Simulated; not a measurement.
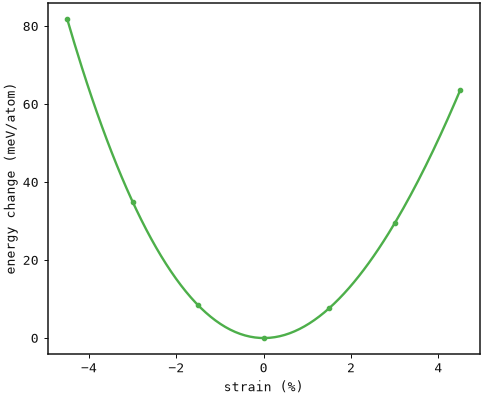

The plot gives the computed energy change against strain.

Calculation: energy, stress and cell of a relaxed crystal along a series of strains, atoms and what the cell freedom names relaxed within the symmetry; stress is positive in compression; plane waves with PAW datasets, Γ-centred k mesh; energies extrapolated to zero smearing. Level: PBEsol, no spin polarisation.

For which of these solids was it computed?
A. SnPt, P6_3/mmc (No. 194), 20.0 Å³/atom, strain kind isotropic
B. Mg₂C₃, C2/m (No. 12), 10.8 Å³/atom, strain kind uniaxial a
C. B₂Ru, Pmmn (No. 59), 8.8 Å³/atom, strain kind biaxial ab
D. YHg, Pm-3m (No. 221), 24.6 Å³/atom, strain kind biaxial ab

C, B₂Ru: energy change from 0.00 meV/atom to 81.86 meV/atom. The others give: Mg₂C₃, energy change from 0.00 meV/atom to 8.68 meV/atom; SnPt, energy change from 0.00 meV/atom to 86.40 meV/atom; YHg, energy change from 0.00 meV/atom to 45.87 meV/atom.

Time and hardware: 28 timed runs behind this (inputs of 2 to 10 atoms) took 4.2 to 92 s of wall time each (median 46 s), on one thread of various AMD EPYC, Arm Neoverse and Intel Xeon processors. The hosts were shared, so the times are rough. The program was a development build.
